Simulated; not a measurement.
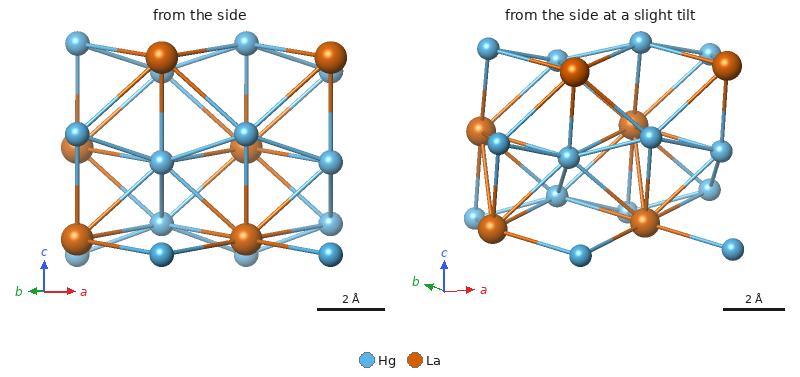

A ball-and-stick picture of a periodic slab, seen from the side and from the side at a slight tilt. The surface normal points up in side views; the vacuum is left out. 2×1 cells are drawn in the plane, with atoms at the edges repeated.

The cell holds 3 La, 6 Hg. The slab was cut from bulk LaHg2 (P6/mmm).

Question: What is its extent along the surface normal?

Answer: About 6 Å from the lowest to the highest atom.

Question: Index the surface.

Answer: (0 1 1).

All computed values are from the program, DFT PBE, scalar-relativistic, plane waves, PAW. Settings: a 420 eV plane-wave basis, k-point mesh 6×5×1, Gaussian smearing of 0.1 eV, no spin polarisation.

Question: How large is the work function at the top and at the bottom?

Answer: 3.37 eV at the top and 3.40 eV at the bottom.

The cell started as a structure based on an entry of the Crystallography Open Database, from which, or from its relaxed cell, a slab was cut. The atoms were relaxed in a fixed cell with DFT PBE, scalar-relativistic, plane waves, PAW, but for four held in place.

The PBE relaxation behind this (9 atoms in its input) took 2.6 min on 4 threads of Arm Neoverse V1, with a peak memory of 1.9 GiB. Launch command: `dft run input.yaml --threads 4 --pin off --max-ram 10240MiB --backend cpu --events-out ev --progress --plain --runs-dir out`. The host was shared, and the program was a development build.
